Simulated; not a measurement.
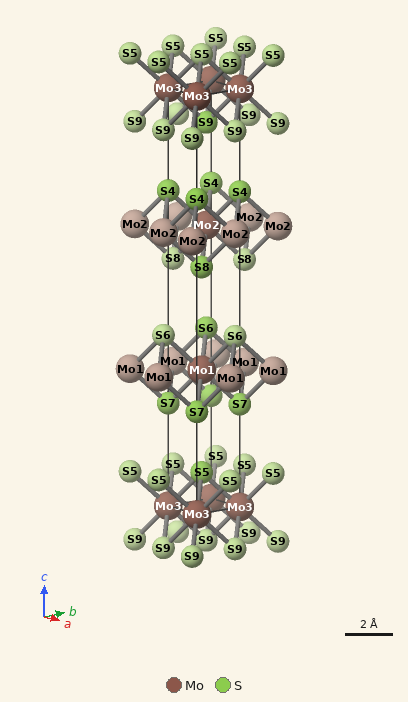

Figure 1. The structure (ball-and-stick view of the cell of the calculation, set on other vectors, seen slightly off an axis; neighbours outside the cell are drawn fainter; atoms are numbered from 1 in the order of the input).

**Mending a single-point calculation on MoS$_{2}$**

System: MoS$_{2}$ (R-3m, 9 atoms in the cell).
Method of run 1: DFT, PBEsol, plane waves, PAW.

The structure derives from an entry of the Crystallography Open Database. Text and figures count atoms from 1; the logs count them from 0 in places.

**The input, run 1**
```yaml
crystal:
  lattice:
    - [-1.5602034497, -2.7023516451, 0.0]
    - [1.5602034497, -2.7023516451, 0.0]
    - [0.0, 0.0, 18.2580752127]
  atoms:
    - { symbol: mo, position: [0.3333333333, 0.3333333333, 0.3333333333] }
    - { symbol: Mo, position: [0.6666666667, 0.6666666667, 0.6666666667] }
    - { symbol: Mo, position: [0.0, 1.0, 0.0] }
    - { symbol: S, position: [1.0, 1.0, 0.7543566504] }
    - { symbol: S, position: [0.3333333333, 0.3333333333, 0.0876899838] }
    - { symbol: S, position: [0.6666666667, 0.6666666667, 0.4210233171] }
    - { symbol: S, position: [1.0, 1.0, 0.2456433496] }
    - { symbol: S, position: [0.3333333333, 0.3333333333, 0.5789766829] }
    - { symbol: S, position: [0.6666666667, 0.6666666667, 0.9123100162] }
basis:
  ecutwfc: 420
kpoints:
  mp_grid: { grid: [17, 17, 3] }
hamiltonian:
  xc: pbesol
scf:
  occupations: { method: gaussian, width: 0.15 }
  max_iter: 60
output:
  forces: true
  eigenvalues: true
  stress: true
```

Command:
```bash
dft run input.yaml --threads 2 --pin off --max-ram 5120MiB --backend cpu --events-out ev --progress --plain --runs-dir out
```

Hardware: 2 threads of Arm Neoverse V2, 24 GiB of memory available, shared host.

**Output (run 1)**
```
Error: YAML parse error: error: line 7 column 17: `mo` is not an element symbol (H … Og, case-exact)
 --> <input>:7:17
  |
5 |     - [0.0, 0.0, 18.2580752127]
6 |   atoms:
7 |     - { symbol: mo, position: [0.3333333333, 0.3333333333, 0.3333333333] }
  |                 ^ `mo` is not an element symbol (H … Og, case-exact)
8 |     - { symbol: Mo, position: [0.6666666667, 0.6666666667, 0.6666666667] }
9 |     - { symbol: Mo, position: [0.0, 1.0, 0.0] }
  |
```

### What should be changed in this input?

This input holds a deliberate fault: an unknown element (`crystal.atoms[0].symbol`). The program refused the input: “YAML parse error: error: line 7 column 17: `mo` is not an element symbol (H … Og, case-exact) --> <input>:7:17 | 5 | - [0.0, 0.0, 18.2580752127] 6 | atoms: 7 | - { symbol: mo, position: [0.3333333333, 0.3333333333, 0.3333333333] } | ^ `mo` is not an element symbol (H … Og, case-exact) 8 | - { symbol: Mo, position: …”

A run of the same system that converges differs from this input as follows (lines with − go, lines with + come):
```diff
-    - { symbol: mo, position: [0.3333333333, 0.3333333333, 0.3333333333] }
+    - { symbol: Mo, position: [0.3333333333, 0.3333333333, 0.3333333333] }
-  max_iter: 60
```

**Output, shortened to warnings, some set-up lines, iterations and results (run 2)**
```
Basis set: ecut = 420 eV, 2977 PW (Γ), exchange–correlation on 48×48×250 points (8 copies of the dense FFT grid, shifted against one another)
Symmetry: 36 space group operations
k-points: 90 of 867
Initial density: superposition of atomic densities (neutral atoms: chi_scale 0, normalization atom), corrected by the library's trained network
[...]
SCF iter   1: F=—  HF=-20008.117113 eV  |F-HF|=—  |Δ(HF+E_count)|=         —  Δρ=5.69e-3  dr2=4.52e-2  ethr=1.77e-3  ⟨swp⟩=6.0  Hψ=16423  notcnv=0
SCF iter   2: F=—  HF=-20008.111300 eV  |F-HF|=—  |Δ(HF+E_count)|=   5.81e-3  Δρ=3.24e-3  dr2=1.74e-2  ethr=5.79e-5  ⟨swp⟩=2.5  Hψ=7359  notcnv=0
SCF iter   3: F=—  HF=-20008.107805 eV  |F-HF|=—  |Δ(HF+E_count)|=   3.49e-3  Δρ=5.36e-4  dr2=1.54e-3  ethr=2.23e-5  ⟨swp⟩=2.0  Hψ=6516  notcnv=0
SCF iter   4: F=—  HF=-20008.107727 eV  |F-HF|=—  |Δ(HF+E_count)|=   7.83e-5  Δρ=2.20e-4  dr2=2.80e-4  ethr=1.97e-6  ⟨swp⟩=2.7  Hψ=6429  notcnv=0
SCF iter   5: F=—  HF=-20008.107738 eV  |F-HF|=—  |Δ(HF+E_count)|=   1.12e-5  Δρ=5.81e-5  dr2=1.42e-5  ethr=3.59e-7  ⟨swp⟩=2.0  Hψ=6021  notcnv=0
SCF iter   6: F=—  HF=-20008.107517 eV  |F-HF|=—  |Δ(HF+E_count)|=   2.21e-4  Δρ=1.56e-5  dr2=4.49e-7  ethr=1.81e-8  ⟨swp⟩=2.0  Hψ=6045  notcnv=0
SCF iter   7: F=-20008.107517 eV  HF=-20008.107517 eV  |F-HF|=1.73e-9  |Δ(HF+E_count)|=   2.25e-7  Δρ=3.08e-6  dr2=1.49e-8  ethr=1.28e-10  ⟨swp⟩=9.0  Hψ=18009  notcnv=0
SCF 1 converged in 7 iterations: F = -20008.107517 eV  dr2 = 1.49e-8
SCF converged after 7 iterations
Free energy (F): -20008.107517 eV
Harris-Foulkes:  -20008.107517 eV  (|F-HF|=1.73e-9)
Internal energy: -20008.076412 eV  (E = F + TS)
E sigma→0 (E₀):  -20008.091964 eV
Entropy (-TS):   -0.031105 eV (-3.456 meV/atom)
Fermi energy:    11.678260 eV
--- Per-component energies (eV) ---
  E_band       = -419.049686
  E_kinetic    = 1968.144039
  E_local      = -5566.332356  (includes V_loc(G=0)·N_el)
  E_nonlocal   = 605.355800
  E_hartree    = 2125.543400
  E_xc         = -1126.334983
  E_vxc        = -1212.897723  (∫ρ·V_xc dr)
  E_paw        = -12935.835572  (= ΣΔE_a)
  E_vpaw       = -464.403496  (= ΣTr[D̂ρ^β])
  E_aug_tail   = 0.000120  (compensation charges beyond the density's cutoff)
  E_ewald      = -5079.616454
  E_core_change = 0.999594  (= ΣΔE_core)
  E_smearing   = -0.031105  (= −TS)
  E_closure    = -0.000000  (closes the sum)
  Σ components = -20008.107517   (vs F -20008.107517, Δ=0.00e0)
--- Forces (eV/Å), atoms counted from 1 ---
  atom   1  Mo    -0.00000000     0.00000000     0.00000000
  atom   2  Mo    -0.00000000     0.00000000     0.00000000
  atom   3  Mo     0.00000000     0.00000000     0.00000000
  atom   4  S      0.00000000     0.00000000    -0.00596589
  atom   5  S      0.00000000     0.00000000    -0.00596589
  atom   6  S      0.00000000    -0.00000000    -0.00596589
  atom   7  S     -0.00000000     0.00000000     0.00596589
  atom   8  S     -0.00000000     0.00000000     0.00596589
  atom   9  S     -0.00000000    -0.00000000     0.00596589
  max |Σ_I F_I| component: 4.63e-18 eV/Å
--- Stress (GPa, compression-positive) ---
        0.040780      -0.000000      -0.000000
       -0.000000       0.040780       0.000000
        0.000000      -0.000000      -0.022469
  P = ⅓ Tr σ = 0.0197 GPa (0.197 kbar)
```

**The two runs side by side**

| quantity | run 1 | run 2 |
| --- | --- | --- |
| outcome | refused | converged |
| free energy per atom (eV) | – | −2223.1231 |
| gap on the mesh (eV) | – | 0.00 |
| pressure (GPa) | – | 0.02 |
| volume per atom (Å³) | – | 17.11 |
| largest force (eV/Å) | – | 0.006 |
| SCF iterations | – | 7 |
| irreducible k-points | – | 90 |
| plane waves at Γ | – | 2977 |
